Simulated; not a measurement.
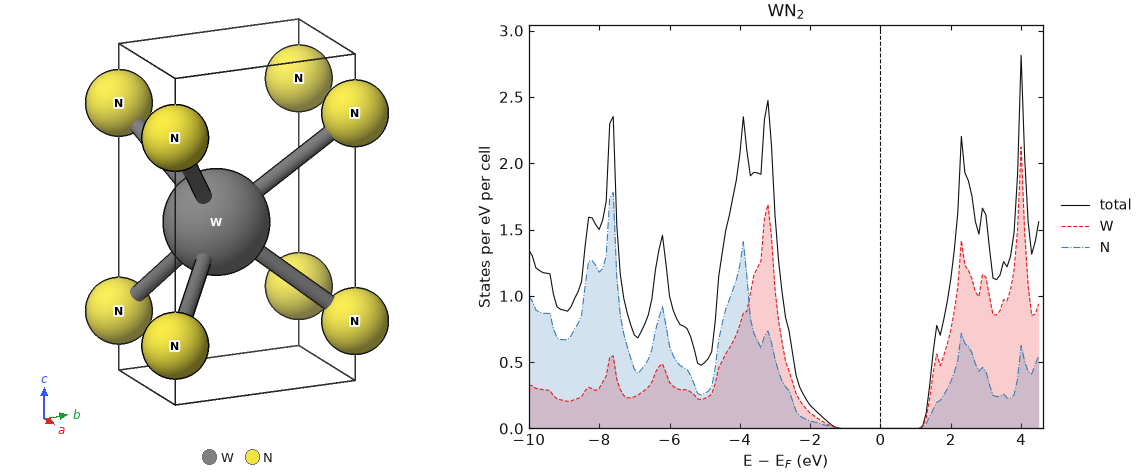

Density of states, beside the structure. Energies are counted from the Fermi level. The partial curves are projected on Löwdin-orthogonalised atomic shells.

System: WN2, space group P-6m2, 3 atoms in the cell.

```xyz
3
Lattice="2.9253 0.0000 0.0000 -1.4627 2.5334 0.0000 0.0000 0.0000 3.9126" Properties=species:S:1:pos:R:3 pbc="T T T"
W     1.4627    0.8445    1.9563
N     0.0000    0.0000    3.2015
N     0.0000    0.0000    0.7111
```

Level of theory: DFT PBE0, scalar-relativistic, plane waves, PAW, no spin polarisation, 12×12×6 k mesh, 420 eV cutoff.

> Metal or insulator, going by the density of states?

There is a gap; over the k points computed it is 2.25 eV.

> What is the character of the states on either side of the gap?

By projected weight, the top eV of the valence band is W (65 %) and N (35 %); the bottom eV of the conduction band is W (70 %) and N (30 %).

The cell is at −11 GPa in this functional. Spin-orbit coupling is left out, which matters for W.

The PBE0 single point behind this (3 atoms in its input) took 9.1 min on 2 threads of AMD EPYC 7R43 (Zen 3), with a peak memory of 3.2 GiB. Launch command: `dft run input.yaml --threads 2 --pin off --max-ram 5120MiB --backend cpu --events-out ev --progress --plain --runs-dir out`. The host was shared with other jobs. The program was a development build.
